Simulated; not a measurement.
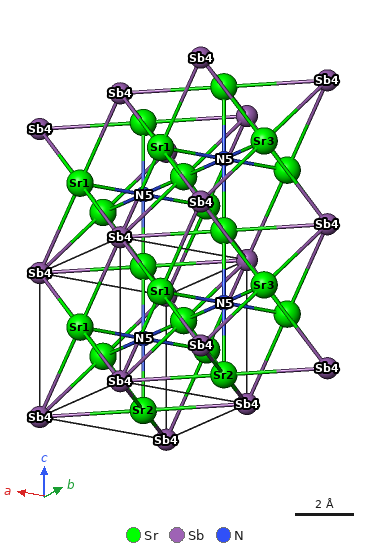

The starting point is crystalline Sr₃SbN (built on the database structure type) at its r2SCAN-relaxed geometry. The picture is a ball-and-stick view of the cell of the calculation, repeated 1 × 2 × 2 with one cell outlined, seen from a free direction.

Computed with DFT, r2SCAN, plane waves, PAW. Set-up: plane-wave cutoff 500 eV; k-point mesh 6 × 6 × 6; occupations fixed; no spin polarisation.

Now this is done to it. All lengths are scaled by +5.2 % (volume +16.3 %). The atoms were relaxed with r2SCAN under that strain, and this is a single point on that geometry.

**What does the calculation give for the changed structure?**

Energy change: +90.0 meV per atom. The pressure goes from 0.0 to −5.5 GPa. All forces vanish by symmetry. The band gap: 0.57 eV before, 0.82 eV after. Near-neighbour distances before and after: Sb–Sr 3.667 → 3.857 Å, N–Sr 2.593 → 2.727 Å. The space group stays Pm-3m (No. 221).

The changed structure in the same view:

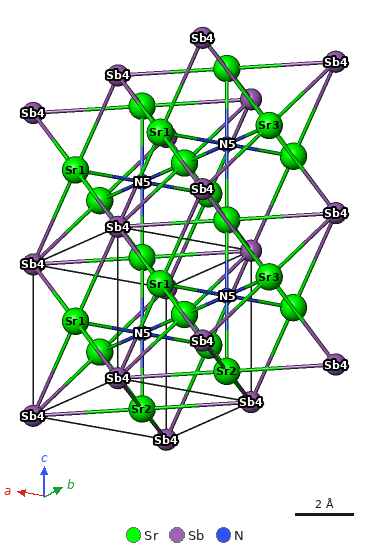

Timing: of two timed runs behind this (r2SCAN single point; inputs of 5 atoms), the shorter needed 4.7 s of wall time and the longer 5.3 s, on 4 threads of Arm Neoverse V1. The hosts were shared with other jobs. The program was a development build.
